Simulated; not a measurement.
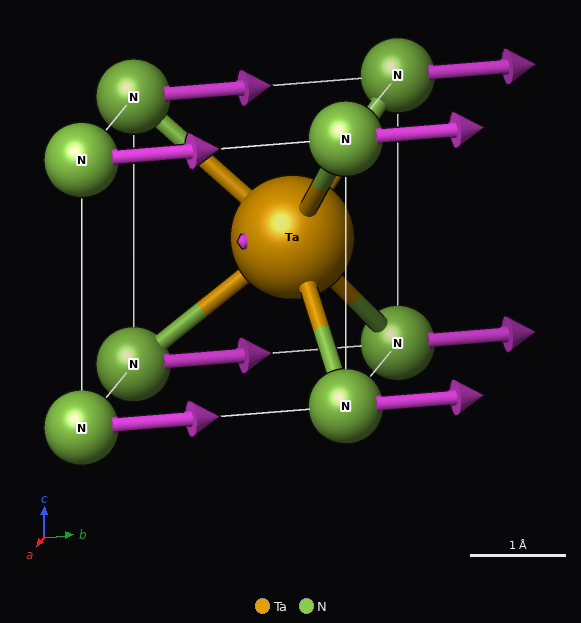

The lowest optical mode of a crystal of TaN relaxed at 1 GPa, space group P-6m2 (No. 187), at the zone centre. Displacements are drawn as pink arrows; their common scale and sign are arbitrary. A ball-and-stick model of the cell of the calculation, seen slightly off an axis.

Level of theory: DFT PBE, scalar-relativistic, plane waves, PAW.

Input file:
```yaml
crystal:
  lattice:
    - [2.9474345025, 0.0, 0.0]
    - [-1.4737172513, 2.5525531552, 0.0]
    - [0.0, 0.0, 2.8948587541]
  atoms:
    - { symbol: Ta, position: [0.3333333333, 0.6666666667, 0.5] }
    - { symbol: "N", position: [0.0, 0.0, 0.0] }
basis:
  ecutwfc: 420
kpoints:
  mp_grid: { grid: [18, 18, 14] }
hamiltonian:
  xc: pbe
scf:
  occupations: { method: fermi_dirac, width: 0.15 }
output:
  eigenvalues: true
phonons:
  method: dfpt
  eigenvectors: true
```

Launched with:
```bash
dft run input.yaml --threads 1 --pin off --max-ram 3072MiB --backend cpu --events-out ev --progress --plain --runs-dir out
```

The frequencies depend somewhat on the k-mesh and the smearing.

Q: Is this crystal at a minimum with respect to the drawn distortion?

A: Yes: this softest mode has a real frequency, and so have all others here. That speaks for this wave vector alone: the rest of the zone isn't judged here. This is the E′ mode (doubly degenerate; one member of the set is drawn) at 63.6 meV, the lowest optical level, infrared- and Raman-active by symmetry. The N sublattice moves against the Ta sublattice, along b; the kinetic energy is shared as N 93 %, Ta 7 %. In this calculation the crystal has no gap, so free carriers would screen its infrared response.

The PBE phonon run behind this took 2.4 min (wall time) on one thread of AMD EPYC 7R43 (Zen 3), with a peak memory of 0.88 GiB. The host was shared, and the program was a development build.
